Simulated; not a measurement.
# Run report: Zr₁₂HO₂₄F, single-point calculation (part 1 of 2)

The run: single-point calculation of Zr₁₂HO₂₄F (slab, 38 atoms in the cell). Method and program: DFT PBE+D3(BJ), scalar-relativistic, plane waves, PAW, no spin polarisation.

The structure derives from an entry of the Crystallography Open Database. It belongs to a series of runs on one base structure; here: the whole at its places in the relaxed adsorbed structure. Figures and captions count atoms from 1; the log counts them from 0 in places.

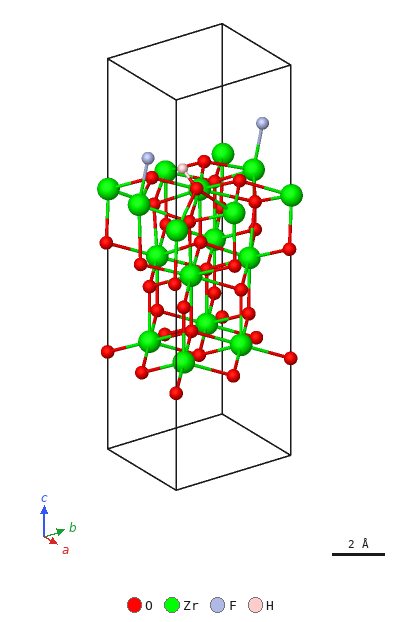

*The input geometry (ball-and-stick view of the cell of the calculation, with the vacuum cut short, seen slightly off an axis). An atom can appear more than once, as a periodic image.*

## Input file
```yaml
crystal:
  lattice:
    - [7.1949025124, 0.0, 0.0]
    - [-3.5974512562, 6.2309683535, 0.0]
    - [0.0, 0.0, 25.3432666268]
  atoms:
    - { symbol: O, position: [0.5, 0.5, 0.3156657] }
    - { symbol: O, position: [0.5, 0.0, 0.3156657] }
    - { symbol: O, position: [0.0, 0.5, 0.3156657] }
    - { symbol: O, position: [0.0, 0.0, 0.3156657] }
    - { symbol: Zr, position: [0.3333333333, 0.1666666667, 0.3446409175] }
    - { symbol: Zr, position: [0.3333333333, 0.6666666667, 0.3446409175] }
    - { symbol: Zr, position: [0.8333333333, 0.1666666667, 0.3446409175] }
    - { symbol: Zr, position: [0.8333333333, 0.6666666667, 0.3446409175] }
    - { symbol: O, position: [0.6666666667, 0.3333333333, 0.373616135] }
    - { symbol: O, position: [0.6666666667, 0.8333333333, 0.373616135] }
    - { symbol: O, position: [0.1666666667, 0.3333333333, 0.373616135] }
    - { symbol: O, position: [0.1666666667, 0.8333333333, 0.373616135] }
    - { symbol: O, position: [0.8333333333, 0.6666666667, 0.43156657] }
    - { symbol: O, position: [0.8333333333, 0.1666666667, 0.43156657] }
    - { symbol: O, position: [0.3333333333, 0.6666666667, 0.43156657] }
    - { symbol: O, position: [0.3333333333, 0.1666666667, 0.43156657] }
    - { symbol: Zr, position: [0.6676925871, 0.3292398249, 0.4617287829] }
    - { symbol: Zr, position: [0.6677287496, 0.8384017011, 0.4617392688] }
    - { symbol: Zr, position: [0.1672406194, 0.3335390466, 0.4593493924] }
    - { symbol: Zr, position: [0.1673496776, 0.8336207055, 0.4581415889] }
    - { symbol: O, position: [0.000627257, 0.5117295463, 0.4887906383] }
    - { symbol: O, position: [0.0008527119, -0.0111032581, 0.4888668469] }
    - { symbol: O, position: [0.511517698, 0.5056397936, 0.4947159348] }
    - { symbol: O, position: [0.4900477561, -0.004816285, 0.4863579555] }
    - { symbol: O, position: [0.1689047769, 0.8340346189, 0.5502198852] }
    - { symbol: O, position: [0.1398214098, 0.3200458096, 0.5405612186] }
    - { symbol: O, position: [0.683190461, 0.8790096793, 0.5491708664] }
    - { symbol: O, position: [0.6835364534, 0.3043182391, 0.549311262] }
    - { symbol: Zr, position: [0.0066931743, 0.5020043229, 0.5734466464] }
    - { symbol: Zr, position: [0.0064445074, 0.0038180702, 0.5735234009] }
    - { symbol: Zr, position: [0.5035351946, 0.5018052555, 0.5777715861] }
    - { symbol: Zr, position: [0.4776204527, -0.0112728061, 0.5802483499] }
    - { symbol: O, position: [0.3319214953, 0.6441786294, 0.6027497518] }
    - { symbol: O, position: [0.331591561, 0.1872992446, 0.6025606508] }
    - { symbol: O, position: [0.8216948183, 0.6612608077, 0.6037122666] }
    - { symbol: O, position: [0.9366855869, 0.2179257277, 0.6230125849] }
    - { symbol: F, position: [0.5489675265, 0.0247975982, 0.6565175122] }
    - { symbol: H, position: [0.8249982409, 0.1622114349, 0.6504406085] }
basis:
  ecutwfc: 420
kpoints:
  mp_grid: { grid: [3, 3, 1] }
hamiltonian:
  xc: pbe
  dispersion: d3bj
scf:
  occupations: { method: gaussian, width: 0.05 }
output:
  forces: true
  eigenvalues: true
  write_density: true
  volumetric_format: npy
efield:
  axis: 3
  dipole_correction: true
  ramp_width: 0.04
```

Launched with:
```bash
dft run input.yaml --threads 8 --pin off --max-ram 20480MiB --backend cpu --events-out ev --progress --plain --runs-dir out
```

## Output
```
Engine: dft, x86_64-unknown-linux-gnu
Pseudopotentials: kind: paw
Pseudopotential: O, paw, valence charge 6, recommended cutoff 420 eV (normal), O.paw
Pseudopotential: Zr, paw, valence charge 12, recommended cutoff 420 eV (normal), Zr.paw
Pseudopotential: F, paw, valence charge 7, recommended cutoff 420 eV (normal), F.paw
Pseudopotential: H, paw, valence charge 1, recommended cutoff 420 eV (normal), H.paw
Functional definition: PBE
  parameter kappa = 0.804
  parameter beta = 0.06672455060314922
  exchange = pbe_x(kappa = kappa, mu = beta*pi^2/3)
  correlation = pbe_c(beta = beta)
Crystal: 38 atoms, lattice volume = 1136.169 Å³
Basis set: ecut = 420 eV, 22105 PW (Γ), exchange–correlation on 100×100×360 points (8 copies of the dense FFT grid, shifted against one another)
Bands: 186, of which v1, the nominal top of the filled ones, is band 148 counted from 1 (147 counted from 0)
Symmetry: 1 space group operations
Space group: P1 (ITA 1), of the structure as read, at distance tolerance 1.0e-4 Å
k-points: 5 of 9 (time reversal used)
Non-local potential: O, projectors of the file, l = 0: 2, l = 1: 2, l = 2: 1
Non-local potential: Zr, projectors of the file, l = 0: 3, l = 1: 2, l = 2: 2, l = 3: 2
Non-local potential: F, projectors of the file, l = 0: 2, l = 1: 2, l = 2: 1
Non-local potential: H, projectors of the file, l = 0: 2, l = 1: 1
PAW form: soft (Blöchl's): semilocal exchange-correlation on the pseudo side does not see the compensation charge
PAW one-centre angular grid: O, 110 points (default); XC on 64 Gauss nodes
PAW one-centre angular grid: Zr, 590 points (default); XC on 64 Gauss nodes
PAW one-centre angular grid: F, 110 points (default); XC on 64 Gauss nodes
PAW one-centre angular grid: H, 110 points (default); XC on 64 Gauss nodes
Initial density: superposition of atomic densities (neutral atoms: chi_scale 0, normalization atom), corrected by the library's trained network
Initial wavefunctions: pseudopotential atomic-orbital guess
Functional: x = pbe(κ = 0.804, μ = 0.2195149727645171), c = pbe(β = 0.06672455060314922)
SCF iter   1: F=—  HF=-64714.454915 eV  |F-HF|=—  |Δ(HF+E_count)|=         —  Δρ=2.84e-3  dr2=2.33e-1  ethr=1.77e-3  p=-0.229 e·Å  D=-3.64e-2 V/Å  ΔV_dip=0.92 eV  dr2_dipole=9.66e-5  V_vac-E_F(+/−)=4.95/4.03 eV  ⟨swp⟩=8.0  Hψ=4371  notcnv=0  defer=12
efield: sawtooth ramp at fractional position 0.9661 (placed from the atoms, in the widest stretch of the axis that holds none; the zero of the levels goes with the place), width 0.0400; the density the first Hamiltonian is built on has a dipole p = -0.229 e·Å; the dipole correction subtracts the counter field D = -3.64e-2 V/Å, which shifts the + side's vacuum level by +0.92 eV against the − side's; the planar-averaged density in the ramp window peaks in size at 4.8e-6 e/Å³
preconditioner: auto → Resta (q_TF=auto, 2.180 Å⁻¹)  ε∞=2.3  [insulator: Δε(μ)=3.790 eV  Ē_g=16.240 eV  σ=0.050 eV  W_gap=1.00  n_scr=214 (ndim 8)  ℏωp=18.2 eV  f_vac=0.600  D(μ)=0.00/eV (n_scr^D=0)  ε∞_Penn≈2.3  vacuum switching on, ρ_ref=1.9e-2 e/Å³]
SCF iter   2: F=—  HF=-64714.419120 eV  |F-HF|=—  |Δ(HF+E_count)|=   3.58e-2  Δρ=2.60e-3  dr2=6.35e-2  ethr=7.88e-5  p=-0.239 e·Å  D=-3.80e-2 V/Å  ΔV_dip=0.96 eV  dr2_dipole=2.18e-5  V_vac-E_F(+/−)=5.34/4.38 eV  ⟨swp⟩=2.0  Hψ=1584  notcnv=0  defer=149
SCF iter   3: F=—  HF=-64714.409090 eV  |F-HF|=—  |Δ(HF+E_count)|=   1.00e-2  Δρ=8.23e-4  dr2=9.73e-3  ethr=2.15e-5  p=-0.236 e·Å  D=-3.76e-2 V/Å  ΔV_dip=0.95 eV  dr2_dipole=4.32e-5  V_vac-E_F(+/−)=5.36/4.41 eV  ⟨swp⟩=2.0  Hψ=1273  notcnv=0  defer=149
SCF iter   4: F=—  HF=-64714.408974 eV  |F-HF|=—  |Δ(HF+E_count)|=   1.16e-4  Δρ=4.17e-4  dr2=1.71e-3  ethr=3.29e-6  p=-0.228 e·Å  D=-3.63e-2 V/Å  ΔV_dip=0.92 eV  dr2_dipole=1.50e-5  V_vac-E_F(+/−)=5.45/4.53 eV  ⟨swp⟩=3.0  Hψ=1350  notcnv=0  defer=149
SCF iter   5: F=—  HF=-64714.409419 eV  |F-HF|=—  |Δ(HF+E_count)|=   4.45e-4  Δρ=1.36e-4  dr2=1.49e-4  ethr=5.76e-7  p=-0.230 e·Å  D=-3.66e-2 V/Å  ΔV_dip=0.93 eV  dr2_dipole=1.22e-6  V_vac-E_F(+/−)=5.50/4.57 eV  ⟨swp⟩=2.0  Hψ=1302  notcnv=0  defer=149
SCF iter   6: F=—  HF=-64714.409500 eV  |F-HF|=—  |Δ(HF+E_count)|=   8.15e-5  Δρ=5.45e-5  dr2=2.06e-5  ethr=5.05e-8  p=-0.228 e·Å  D=-3.64e-2 V/Å  ΔV_dip=0.92 eV  dr2_dipole=4.79e-8  V_vac-E_F(+/−)=5.50/4.58 eV  ⟨swp⟩=2.8  Hψ=1750  notcnv=0  defer=149
SCF iter   7: F=—  HF=-64714.408811 eV  |F-HF|=—  |Δ(HF+E_count)|=   6.90e-4  Δρ=1.84e-5  dr2=2.70e-6  ethr=6.97e-9  p=-0.228 e·Å  D=-3.63e-2 V/Å  ΔV_dip=0.92 eV  dr2_dipole=2.03e-8  V_vac-E_F(+/−)=5.51/4.58 eV  ⟨swp⟩=2.0  Hψ=1613  notcnv=0  defer=149
SCF iter   8: F=—  HF=-64714.408811 eV  |F-HF|=—  |Δ(HF+E_count)|=   7.36e-7  Δρ=7.66e-6  dr2=4.55e-7  ethr=9.13e-10  p=-0.228 e·Å  D=-3.63e-2 V/Å  ΔV_dip=0.92 eV  dr2_dipole=8.49e-10  V_vac-E_F(+/−)=5.51/4.58 eV  ⟨swp⟩=2.2  Hψ=1293  notcnv=0  defer=149
SCF iter   9: F=-64714.408812 eV  HF=-64714.408812 eV  |F-HF|=6.89e-8  |Δ(HF+E_count)|=   6.39e-7  Δρ=2.77e-6  dr2=6.65e-8  ethr=3.38e-11  p=-0.228 e·Å  D=-3.63e-2 V/Å  ΔV_dip=0.92 eV  dr2_dipole=1.45e-9  V_vac-E_F(+/−)=5.51/4.58 eV  ⟨swp⟩=17.2  Hψ=5129  notcnv=0
SCF 1 converged in 9 iterations: F = -64714.408812 eV  dr2 = 6.65e-8
  greatest PAW one-centre occupation: 0.995 electrons in one spin orbital (limit 2), on the Zr atom at site 30 (counted from 0), in its partial waves of l = 0
SCF converged after 9 iterations
Free energy (F): -64714.408812 eV
Harris-Foulkes:  -64714.408812 eV  (|F-HF|=6.89e-8)
Internal energy: -64714.408812 eV  (E = F + TS)
E sigma→0 (E₀):  -64714.408812 eV
Fermi energy:    1.587077 eV
Dipole field:    D = -0.036309 V/Å  (p = -0.227978 e·Å, saw-weighted, corrected)
Work function:   Φ+ = 5.5053 eV   Φ− = 4.5851 eV
Levels:          The Fermi level and band energies are counted from a zero that moves with the ramp; work functions are not
--- Per-component energies (eV) ---
  E_band       = -4270.847946
  E_kinetic    = 8441.770196
  E_local      = -327222.544075  (includes V_loc(G=0)·N_el)
  E_nonlocal   = 2131.082322
  E_hartree    = 159470.608177
  E_xc         = -3821.678434
  E_vxc        = -4693.051014  (∫ρ·V_xc dr)
  E_paw        = -39425.193527  (= ΣΔE_a)
  E_vpaw       = -1863.908532  (= ΣTr[D̂ρ^β])
  E_aug_tail   = 0.060554  (compensation charges beyond the density's cutoff)
  E_efield     = 0.004139  (sawtooth field / dipole correction)
  E_vefield    = -5.478179  (∫n·V_field dr)
  E_ewald      = 135718.800520
  E_disp       = -7.318683  (pairwise vdW)
  E_smearing   = -0.000000  (= −TS)
  E_closure    = -0.000000  (closes the sum)
  Σ components = -64714.408812   (vs F -64714.408812, Δ=0.00e0)
--- Forces (eV/Å), atoms counted from 1 ---
  atom   1  O     -0.03898589    -0.02297817    -0.66330431
  atom   2  O     -0.05300965    -0.03017717    -0.68636927
  atom   3  O      0.03914076     0.03713314    -0.66559274
  atom   4  O      0.05215891     0.01554603    -0.66540400
  atom   5  Zr     0.09008049     0.23051629     0.81219679
  atom   6  Zr     0.24625212    -0.03626685     0.81186732
  atom   7  Zr    -0.09176250    -0.05479027     0.75062821
  atom   8  Zr    -0.24383671    -0.13892887     1.13386607
  atom   9  O      0.08733666    -0.14504742     0.42642682
  atom  10  O     -0.08236125     0.14774964     0.42169295
  atom  11  O     -0.09225391    -0.05249512    -0.01594768
  atom  12  O      0.07640668     0.04312885     0.29472761
  atom  13  O     -0.54213485    -0.30342307    -0.98590569
  atom  14  O      0.36219837     0.19705720     0.03690315
  atom  15  O      0.56815300    -0.75437650    -0.49098919
  atom  16  O     -0.37862974     0.86372247    -0.50405450
  atom  17  Zr    -0.00841080     0.00112700     0.00014499
  atom  18  Zr    -0.00482378    -0.00668786    -0.00278086
  atom  19  Zr     0.00937739     0.00676983    -0.00485077
  atom  20  Zr     0.00563439     0.00469715    -0.01434487
  atom  21  O      0.00579601     0.00497175     0.00577553
  atom  22  O      0.00492018     0.00006946     0.00441895
  atom  23  O     -0.00841527    -0.00281534     0.00124652
  atom  24  O     -0.00118256    -0.00436888     0.00238837
  atom  25  O     -0.00274985     0.00165242     0.00915594
  atom  26  O     -0.00544412    -0.01067224     0.00432211
  atom  27  O      0.00063970     0.00485407     0.00593176
  atom  28  O      0.00090234    -0.00579866     0.00163362
  atom  29  Zr    -0.00081391     0.00047266    -0.00436157
  atom  30  Zr    -0.00558439     0.00704187    -0.01368102
  atom  31  Zr    -0.00154140    -0.00296790    -0.01049291
  atom  32  Zr     0.01497750     0.00899013     0.00824304
  atom  33  O     -0.00636476     0.00446387    -0.00169847
  atom  34  O      0.00230471    -0.00508914     0.00266975
  atom  35  O      0.01381757     0.00390265     0.00304507
  atom  36  O     -0.03234065    -0.01761771     0.02527716
  atom  37  F     -0.00472883    -0.00359753    -0.01007230
  atom  38  H      0.02525081     0.01421693    -0.02285673
  max |Σ_I F_I| component: 1.45e-4 eV/Å
--- Band table (eV; the first three rows and the last of 5) ---
```

Run time: a run of the PBE+D3(BJ) single point behind this (38 atoms in its input) needed 14 s (wall time) on 8 threads of Intel Xeon 6975P-C (Granite Rapids), with a peak memory of 4.5 GiB. The host was shared, and the program was a development build.
